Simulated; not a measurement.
# ZrO2: element swaps in one structure

Aim: put other elements on the sites of ZrO2 (Zr → Pb; Zr → Sn), relax each crystal within the symmetry of the start, and see how size, gap and stability follow.

Method: DFT PBE, scalar-relativistic, plane waves, PAW.

2 further runs of the same task are left out: 2 set aside as unsound or not needed.

## 1. Starting point

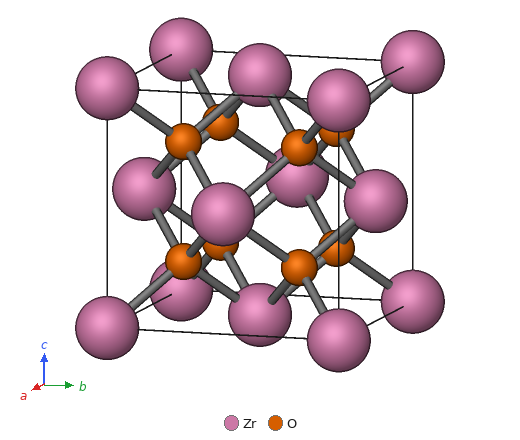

The starting structure, seen slightly off an axis (zirconium pink, oxygen orange). Atoms on the faces are drawn again on the opposite ones. The cell drawn here is the conventional one.

As a file:

```
CELL_PARAMETERS angstrom
0.00000 2.55791 2.55791
2.55791 0.00000 2.55791
2.55791 2.55791 0.00000
ATOMIC_POSITIONS crystal
Zr 0.00000 0.00000 0.00000
O 0.25000 0.25000 0.25000
O 0.75000 0.75000 0.75000
```

It goes back to an entry of the Materials Project, which need not be the stable form.

It is the result of an earlier relaxation at this level (volume 11.16 Å³/atom; gap on the mesh: 3.32 eV).

## 2. The gap over the whole zone

File input.yaml:

```yaml
crystal:
  lattice:
    - [0.0, 2.5579141804, 2.5579141804]
    - [2.5579141804, 0.0, 2.5579141804]
    - [2.5579141804, 2.5579141804, 0.0]
  atoms:
    - { symbol: Zr, position: [0.0, 0.0, 0.0] }
    - { symbol: O, position: [0.25, 0.25, 0.25] }
    - { symbol: O, position: [0.75, 0.75, 0.75] }
basis:
  ecutwfc: 420
kpoints:
  mp_grid: { grid: [8, 8, 8] }
  band_path: { path: [VBM, CBM], npoints: 2 }
hamiltonian:
  xc: pbe
scf:
  occupations: { method: gaussian, width: 0.02 }
output:
  forces: true
  stress: true
  eigenvalues: true
checkpoint:
  read: start.run
  write: ck
  compress: false
  write_wavefunctions: false
  write_every: 100000
```

Command:

```console
$ dft run input.yaml --threads 1 --pin off --max-ram 2560MiB --backend cpu --events-out ev --progress --plain --runs-dir out
```

The program printed:

```text
Warning: RAYON_NUM_THREADS=1 ignored (pool sized by the plan → 1); use --threads N
Engine: dft, x86_64-unknown-linux-gnu
Pseudopotentials: kind: paw
Pseudopotential: Zr, paw, valence charge 12, recommended cutoff 420 eV (normal), Zr.paw
Pseudopotential: O, paw, valence charge 6, recommended cutoff 420 eV (normal), O.paw
Functional definition: PBE
  parameter kappa = 0.804
  parameter beta = 0.06672455060314922
  exchange = pbe_x(kappa = kappa, mu = beta*pi^2/3)
  correlation = pbe_c(beta = beta)
Crystal: 3 atoms, lattice volume = 33.472 Å³
Basis set: ecut = 420 eV, 645 PW (Γ), exchange–correlation on 50×50×50 points (8 copies of the dense FFT grid, shifted against one another)
Bands: 16, of which v1, the nominal top of the filled ones, is band 12 counted from 1 (11 counted from 0)
Symmetry: 48 space group operations
Space group: Fm-3m (ITA 225), of the structure as read, at distance tolerance 3.2e-5 Å
k-points: 29 of 512
Non-local potential: Zr, projectors of the file, l = 0: 3, l = 1: 2, l = 2: 2, l = 3: 2
Non-local potential: O, projectors of the file, l = 0: 2, l = 1: 2, l = 2: 1
PAW form: soft (Blöchl's): semilocal exchange-correlation on the pseudo side does not see the compensation charge
PAW one-centre angular grid: Zr, 590 points (default); XC on 64 Gauss nodes
PAW one-centre angular grid: O, 110 points (default); XC on 64 Gauss nodes
Initial density: read from a saved state, or passed on in memory by an earlier SCF of this step, an earlier step, the calling program or the single point that the run made first
Initial wavefunctions: pseudopotential atomic-orbital guess
Functional: x = pbe(κ = 0.804, μ = 0.2195149727645171), c = pbe(β = 0.06672455060314922)
iter 1 solved again at ethr=4.52e-8 eV; its pass at ethr=3.10e-3 eV (dr2=1.09e-5 eV) is discarded
SCF iter   1: F=—  HF=-5323.820365 eV  |F-HF|=—  |Δ(HF+E_count)|=         —  Δρ=2.90e-7  dr2=7.06e-12  ethr=4.52e-8  ⟨swp⟩=3.4  Hψ=3592  notcnv=0
eigensolver tolerance schedule: the retry pair's looser diagonalisation over-reported the residual by 1536978.62 of it (diagonalisation noise at an unbounded share of the residual, at the tolerance the schedule requests for it); recorded, not acted on — ethr = c·dr2/N_el stays at c = 1.0e-1
preconditioner: auto → none  [insulator: Δε(μ)=3.317 eV  Ē_g=17.142 eV  σ=0.020 eV  W_gap=1.00  n_scr=14 (ndim 8)  ℏωp=30.1 eV  f_vac=0.025  D(μ)=0.00/eV (n_scr^D=0)  ε∞_Penn≈4.1]
SCF iter   2: F=-5323.820365 eV  HF=-5323.820365 eV  |F-HF|=2.00e-11  |Δ(HF+E_count)|=   4.20e-9  Δρ=2.81e-7  dr2=2.41e-11  ethr=1.00e-12  ⟨swp⟩=6.4  Hψ=1949  notcnv=0
SCF 1 converged in 2 iterations: F = -5323.820365 eV  dr2 = 2.41e-11
NSCF: frozen V_eff on 16 k-points
NSCF: frozen V_eff on 16 k-points
NSCF: frozen V_eff on 16 k-points
NSCF: frozen V_eff on 4 k-points
NSCF: frozen V_eff on 6 k-points
NSCF: frozen V_eff on 5 k-points
NSCF: frozen V_eff on 5 k-points
NSCF: frozen V_eff on 5 k-points
NSCF: frozen V_eff on 3 k-points
NSCF: frozen V_eff on 3 k-points
SCF converged after 2 iterations
Free energy (F): -5323.820365 eV
Harris-Foulkes:  -5323.820365 eV  (|F-HF|=2.00e-11)
Internal energy: -5323.820365 eV  (E = F + TS)
E sigma→0 (E₀):  -5323.820365 eV
Fermi energy:    13.565409 eV
--- Per-component energies (eV) ---
  E_band       = -66.652338
  E_kinetic    = 686.590892
  E_local      = -1151.672838  (includes V_loc(G=0)·N_el)
  E_nonlocal   = 171.103073
  E_hartree    = 379.851731
  E_xc         = -311.769045
  E_vxc        = -382.579647  (∫ρ·V_xc dr)
  E_paw        = -3268.712388  (= ΣΔE_a)
  E_vpaw       = -149.802187  (= ΣTr[D̂ρ^β])
  E_aug_tail   = 0.004986  (compensation charges beyond the density's cutoff)
  E_ewald      = -1829.216776
  E_smearing   = -0.000000  (= −TS)
  E_closure    = 0.000000  (closes the sum)
  Σ components = -5323.820365   (vs F -5323.820365, Δ=0.00e0)
--- Forces (eV/Å), atoms counted from 1 ---
  atom   1  Zr    -0.00000000     0.00000000    -0.00000000
  atom   2  O      0.00000000     0.00000000    -0.00000000
  atom   3  O      0.00000000     0.00000000    -0.00000000
  max |Σ_I F_I| component: 6.94e-18 eV/Å
--- Stress (GPa, compression-positive) ---
        0.003545       0.000000       0.000000
        0.000000       0.003545      -0.000000
        0.000000       0.000000       0.003545
  P = ⅓ Tr σ = 0.0035 GPa (0.035 kbar)
--- Band table (eV; the first three rows and the last of 29) ---
  k-point 0: bands = ["-36.2470", "-14.0640", "-14.0640", "-14.0640", "-6.2184", "-3.7137", "6.7631", "6.7631", "6.7631", "11.3792", "11.3792", "11.3792", "15.2240", "15.2240", "18.3740", "21.0878"]
  k-point 1: bands = ["-36.2407", "-14.1674", "-14.0737", "-14.0737", "-6.0106", "-3.8641", "6.9105", "6.9105", "7.1696", "11.0130", "11.1067", "11.1067", "15.4995", "15.4995", "18.8435", "20.5885"]
  k-point 2: bands = ["-36.2255", "-14.4016", "-14.0970", "-14.0970", "-5.5587", "-4.1391", "7.2734", "7.2734", "8.1325", "10.2835", "10.6251", "10.6251", "15.8959", "15.8959", "18.6217", "20.4555"]
  k-point 28: bands = ["-36.1894", "-14.5007", "-14.5007", "-14.2309", "-4.5213", "-4.5213", "7.2302", "7.3096", "9.5558", "9.5558", "10.5482", "11.7096", "16.2832", "16.4115", "18.0637", "18.0637"]
```

It took 2.2 s on 1 thread of Intel Xeon Platinum 8488C (Sapphire Rapids), shared host; peak memory 0.35 GiB.

start.run is the saved state of the run that this one goes on from.

The edges found: valence top at (0.000, 0.500, 0.500), conduction bottom at (0.000, 0.000, 0.000), gap 3.317 eV.

## 3. The substitution Zr → Pb

PbO2 starts from the relaxed positions of ZrO2, with all lengths scaled by 0.939, a guess from tabulated radii.

## 4. Probe: one point at the start (PbO2)

File input.yaml:

```yaml
crystal:
  lattice:
    - [0.0, 2.4013476768, 2.4013476768]
    - [2.4013476768, 0.0, 2.4013476768]
    - [2.4013476768, 2.4013476768, 0.0]
  atoms:
    - { symbol: Pb, position: [0.0, 0.0, 0.0] }
    - { symbol: O, position: [0.25, 0.25, 0.25] }
    - { symbol: O, position: [0.75, 0.75, 0.75] }
basis:
  ecutwfc: 420
kpoints:
  mp_grid: { grid: [6, 6, 6] }
hamiltonian:
  xc: pbe
scf:
  occupations: { method: gaussian, width: 0.1 }
output:
  forces: true
  stress: true
  eigenvalues: true
```

Command:

```console
$ dft run input.yaml --threads 1 --pin off --max-ram 2560MiB --backend cpu --events-out ev --progress --plain --runs-dir out
```

The program printed, shortened:

```text
Warning: RAYON_NUM_THREADS=1 ignored (pool sized by the plan → 1); use --threads N
[...]
[... 1 set-up line as earlier in the session ...]
Pseudopotential: Pb, paw, valence charge 14, recommended cutoff 420 eV (normal), Pb.paw
[... 2 set-up lines as earlier in the session ...]
[...]
Crystal: 3 atoms, lattice volume = 27.695 Å³
[...]
  atom   3  O     -0.00000000    -0.00000000    -0.00000000
[...]
--- Stress (GPa, compression-positive) ---
      114.088563       0.000000      -0.000000
       -0.000000     114.088563      -0.000000
        0.000000      -0.000000     114.088563
  P = ⅓ Tr σ = 114.0886 GPa (1140.886 kbar)
--- Band table (eV; the first three rows and the last of 16) ---
  k-point 0: bands = ["-5.4477", "0.0077", "0.0077", "0.0077", "0.1360", "0.9728", "0.9728", "14.3562", "14.3562", "14.3562", "14.5842", "14.5842", "14.5842", "17.3792", "24.6521", "24.6521", "24.6521"]
[...]
```

Run time: 0.93 s. Hardware: 1 thread of Intel Xeon Platinum 8488C (Sapphire Rapids), shared host; peak memory 0.33 GiB.

Read-out: pressure 114.1 GPa, largest force 0.00 eV/Å, gap on this mesh 0.62 eV. With stress or forces this large, a rough relaxation on a coarse mesh goes ahead of the careful one.

[end of part 1 of 4]
